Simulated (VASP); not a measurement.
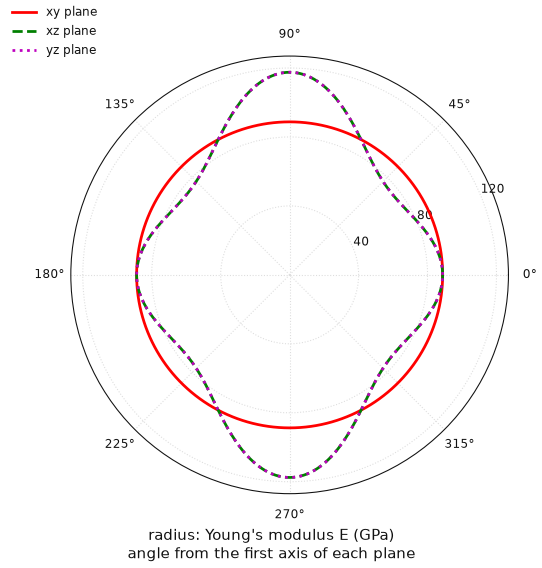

The picture above shows the Young's modulus as a function of direction in the xy, xz and yz planes for ZnS, space group P6_3mc (No. 186).

Structure:
```
CELL_PARAMETERS angstrom
3.84815 0.00000 0.00000
-1.92408 3.33260 0.00000
0.00000 0.00000 6.30930
ATOMIC_POSITIONS crystal
Zn 0.66667 0.33333 0.50523
Zn 0.33333 0.66667 0.00523
S 0.66667 0.33333 0.87977
S 0.33333 0.66667 0.37977
```

Method: plane-wave DFT, no spin polarisation; elastic constants in Voigt order on the axes of the given cell (VASP 6.6.1). Level: PBE.

k mesh 6×6×4; occupations Fermi–Dirac; smearing width 0.05 eV; potentials VASP PAW PBE potentials, recommended; wave cutoff 600 eV; read at relaxed cell.

The cell shown is the relaxed one, at which the result was read.

Between which limits does E lie over all directions?

Answer. Over all directions E runs from 76 to 118 GPa, a ratio of 1.55.

What is E along the Cartesian axes and along their diagonal?

Answer. E is 89 GPa along x, 89 GPa along y and 118 GPa along z, and 76 GPa along the body diagonal x + y + z.

The PBE elastic-constant run behind this (4 atoms in its input) took 15 min of wall time on one MPI rank of Intel Xeon 6975P-C (Granite Rapids). Command: `mpirun -np 1 vasp_std > vasp.out`. The host was shared, so the time is rough.
